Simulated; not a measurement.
A series of calculations on Zn$_{8}$Se$_{4}$S$_{3}$

### Relaxation

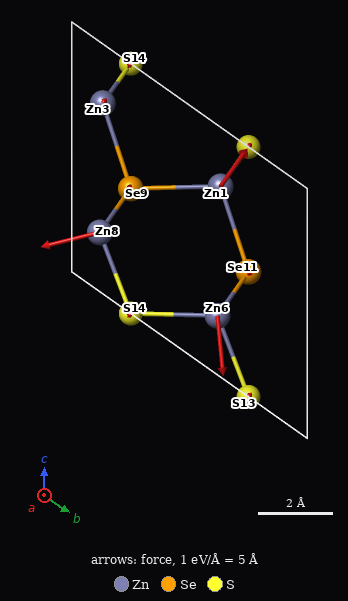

Starting geometry of a defect cell of composition Zn₈Se₄S₃ with the computed forces as red arrows. Style: ball-and-stick. Shown: the cell of the calculation, along the a axis.

Case: S vacancy (site b), charge +0, atoms relaxed at the host's cell.

Theory: DFT PBE, scalar-relativistic, plane waves, PAW.

Input
```yaml
crystal:
  lattice:
    - [0.0, -7.9005679078, 0.0]
    - [7.9005679078, 0.0, 0.0]
    - [-3.9502839539, 3.9502839539, 5.5866697869]
  atoms:
    - { symbol: Zn, position: [0.8815335768, 0.6315335768, 0.7630671535] }
    - { symbol: Zn, position: [0.3815335768, 0.6315335768, 0.7630671535] }
    - { symbol: Zn, position: [0.8815335768, 0.1315335768, 0.7630671535] }
    - { symbol: Zn, position: [0.3815335768, 0.1315335768, 0.7630671535] }
    - { symbol: Zn, position: [0.3684664232, 0.6184664232, 0.2369328465] }
    - { symbol: Zn, position: [0.8684664232, 0.6184664232, 0.2369328465] }
    - { symbol: Zn, position: [0.3684664232, 0.1184664232, 0.2369328465] }
    - { symbol: Zn, position: [0.8684664232, 0.1184664232, 0.2369328465] }
    - { symbol: Se, position: [0.75, 0.25, 0.5] }
    - { symbol: Se, position: [0.25, 0.25, 0.5] }
    - { symbol: Se, position: [0.75, 0.75, 0.5] }
    - { symbol: Se, position: [0.25, 0.75, 0.5] }
    - { symbol: S, position: [0.25, 0.75, 0.0] }
    - { symbol: S, position: [0.75, 0.25, 0.0] }
    - { symbol: S, position: [0.25, 0.25, 0.0] }
  host:
    lattice:
      - [3.9502839539, 0.0, 0.0]
      - [0.0, 3.9502839539, 0.0]
      - [0.0, 0.0, 5.5866697869]
    atoms:
      - { symbol: Zn, position: [0.5, 0.0, 0.7630671535] }
      - { symbol: Zn, position: [0.0, 0.5, 0.2369328465] }
      - { symbol: Se, position: [0.0, 0.0, 0.5] }
      - { symbol: S, position: [0.5, 0.5, 0.0] }
basis:
  ecutwfc: 420
  xc_grid: 2
kpoints:
  mp_grid: { grid: [4, 4, 4], shift: [0.0, 0.0, 0.0] }
hamiltonian:
  xc: pbe
scf:
  occupations: { method: gaussian, width: 0.01 }
output:
  forces: true
  stress: false
  eigenvalues: true
  charged_corrections:
    defect_position: [0.75, 0.75, 0.0]
    epsilon: [[10.1236, 0.0, 0.0], [0.0, 10.1236, 0.0], [0.0, 0.0, 10.0898]]
  write_density: true
  write_potential: true
  elf: true
  volumetric_format: npy
relax:
  adjacent_minimum: "off"
  f_tol: 0.025
  max_steps: 45
```

Launched with:
```bash
dft run input.yaml --threads 4 --pin off --max-ram 8192MiB --backend cpu --events-out ev --progress --plain --runs-dir out
```

Q: What follows when this structure is relaxed?

A: It isn't relaxed: the largest force vector, on Zn atoms, is 0.33 eV/Å. The atoms end up moving mostly along the starting forces (cosine between the two patterns 0.94). The energy falls by 68.1 meV per cell of the calculation in 2 geometry steps. Largest force component: 0.25 eV/Å at the start, 0.024 eV/Å at the end. The largest moves, 0.11 Å, are those of Zn1, Zn2, Zn6 and Zn8. Zn6 goes along [−1 0 −2]. Largest moves by element: Zn 0.11 Å, S 0.02 Å, Se 0.01 Å. The cell doesn't change. Among the contacts that change: Zn1–Se11 2.462 → 2.504 Å, Zn1–S13 2.378 → 2.403 Å. Bond angles that change, for instance: Zn2–Se12–Zn6 110.9° → 115.6°, Zn6–S14–Zn8 112.3° → 116.4°, Se9–Zn8–Se10 106.7° → 103.3°.

Limits of the set-up: the periodic images lie only 7.9 Å apart, so the values are limited by the cell's size.

### Relaxation

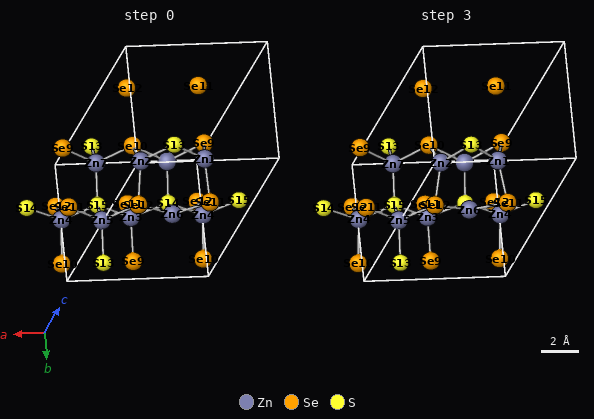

The structure of a defect cell of composition Zn8Se4S3 (cell charge +2) before (left) and after (right) a relaxation, at one scale.

A ball-and-stick model of the cell of the calculation (origin shifted), seen from a free direction.

Case: S vacancy (site b), charge +2, atoms relaxed at the host's cell.

Theory: DFT PBE, scalar-relativistic, plane waves, PAW.

The input:
```yaml
crystal:
  lattice:
    - [0.0, -7.9005679078, 0.0]
    - [7.9005679078, 0.0, 0.0]
    - [-3.9502839539, 3.9502839539, 5.5866697869]
  atoms:
    - { symbol: Zn, position: [0.8948739287, 0.6210621788, 0.7421243576] }
    - { symbol: Zn, position: [0.3472504289, 0.6210621788, 0.7421243576] }
    - { symbol: Zn, position: [0.8879086989, 0.1335532319, 0.7671064638] }
    - { symbol: Zn, position: [0.3791977649, 0.1335532319, 0.7671064638] }
    - { symbol: Zn, position: [0.3664467681, 0.6120913011, 0.2328935362] }
    - { symbol: Zn, position: [0.8789378212, 0.6051260713, 0.2578756424] }
    - { symbol: Zn, position: [0.3664467681, 0.1208022351, 0.2328935362] }
    - { symbol: Zn, position: [0.8789378212, 0.1527495711, 0.2578756424] }
    - { symbol: Se, position: [0.7468407824, 0.2468407824, 0.5] }
    - { symbol: Se, position: [0.2531592176, 0.2468407824, 0.5] }
    - { symbol: Se, position: [0.7468407824, 0.7531592176, 0.5] }
    - { symbol: Se, position: [0.2531592176, 0.7531592176, 0.5] }
    - { symbol: S, position: [0.2538148988, 0.7538148988, 0.0076297976] }
    - { symbol: S, position: [0.7461851012, 0.2461851012, -0.0076297976] }
    - { symbol: S, position: [0.25, 0.25, 0.0] }
  host:
    lattice:
      - [3.9502839539, 0.0, 0.0]
      - [0.0, 3.9502839539, 0.0]
      - [0.0, 0.0, 5.5866697869]
    atoms:
      - { symbol: Zn, position: [0.5, 0.0, 0.7630671535] }
      - { symbol: Zn, position: [0.0, 0.5, 0.2369328465] }
      - { symbol: Se, position: [0.0, 0.0, 0.5] }
      - { symbol: S, position: [0.5, 0.5, 0.0] }
total_charge: 2
basis:
  ecutwfc: 420
  xc_grid: 2
kpoints:
  mp_grid: { grid: [4, 4, 4], shift: [0.0, 0.0, 0.0] }
hamiltonian:
  xc: pbe
scf:
  occupations: { method: gaussian, width: 0.01 }
output:
  forces: true
  stress: false
  eigenvalues: true
  charged_corrections:
    defect_position: [0.75, 0.75, 0.0]
    epsilon: [[10.1236, 0.0, 0.0], [0.0, 10.1236, 0.0], [0.0, 0.0, 10.0898]]
  write_density: true
  write_potential: true
  elf: true
  volumetric_format: npy
relax:
  adjacent_minimum: "off"
  f_tol: 0.025
  max_steps: 45
```

Launched with:
```bash
dft run input.yaml --threads 4 --pin off --max-ram 8192MiB --backend cpu --events-out ev --progress --plain --runs-dir out
```

### Describe what moved and what it gained.

After 3 geometry steps the energy has fallen by 0.540 eV per cell of the calculation. The largest force component goes from 0.8 to 0.011 eV/Å. The largest moves, 0.25 Å, are those of Zn1, Zn2, Zn6 and Zn8. Zn6 goes along [1 −1 2]. By element the largest moves are Zn 0.25 Å, Se 0.04 Å, S 0.01 Å. The cell doesn't change. Among the contacts that change: Zn3–S15 2.337 → 2.302 Å, Zn1–Se11 2.424 → 2.396 Å, Zn1–S13 2.322 → 2.295 Å. Among the angles between lasting bonds that change: Zn2–Se10–Zn8 99.6° → 86.7°, Zn6–S14–Zn8 100.6° → 88.2°, Se9–Zn8–Se10 111.2° → 115.9°. The run took 42 s on 4 threads of Intel(R) Xeon(R) Platinum 8488C (Sapphire Rapids), with other jobs on the host, peak memory 1.3 GiB.

Limits of the set-up: the periodic images lie only 7.9 Å apart, so the values are limited by the cell's size; the cell is charged, on a uniform background, and energies carry no finite-size correction.

### Defect

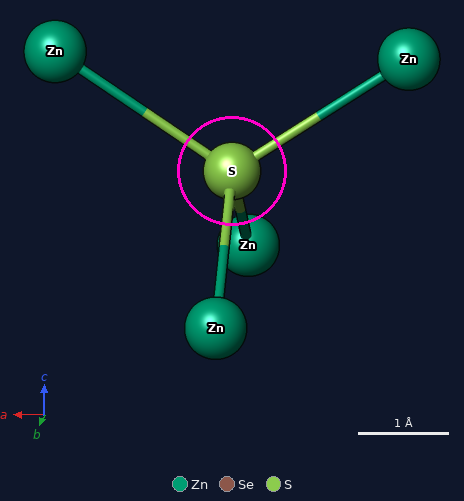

Perfect Zn₂SeS. The picture is a ball-and-stick view of the atoms within 3.3 Å of one point, seen from a free direction.

Method: DFT PBE, scalar-relativistic, plane waves, PAW. Settings: plane-wave cutoff 420 eV; k-point mesh 4 × 4 × 4; occupations gaussian; smearing width 0.01 eV; collinear spin. The cell is small and the k-mesh coarse, so the numbers are rough. A uniform background neutralises the charged cell. The axes drawn are those of the host's conventional cell.

A sulfur atom is taken out (a vacancy) at the ringed place, in charge state +1. The supercell has 16 sites, and the atoms are relaxed at the host's cell.

### Predict the relaxed surroundings of the defect.

Around the empty S site the host had 4 Zn at 2.38 Å; after relaxation the nearest atoms are 4 Zn at 2.60 Å. Of the host's atoms, a zinc atom moves furthest from its site, by 0.22 Å.

The relaxed defect, seen from the same direction:

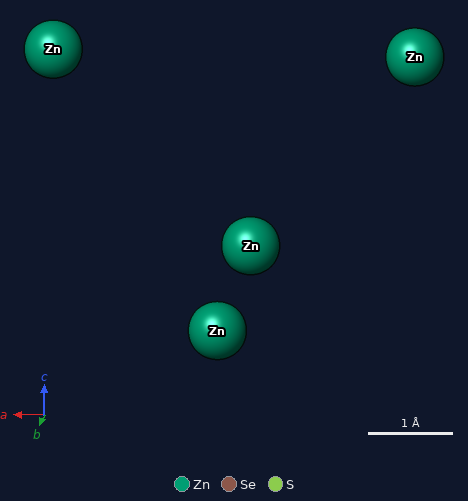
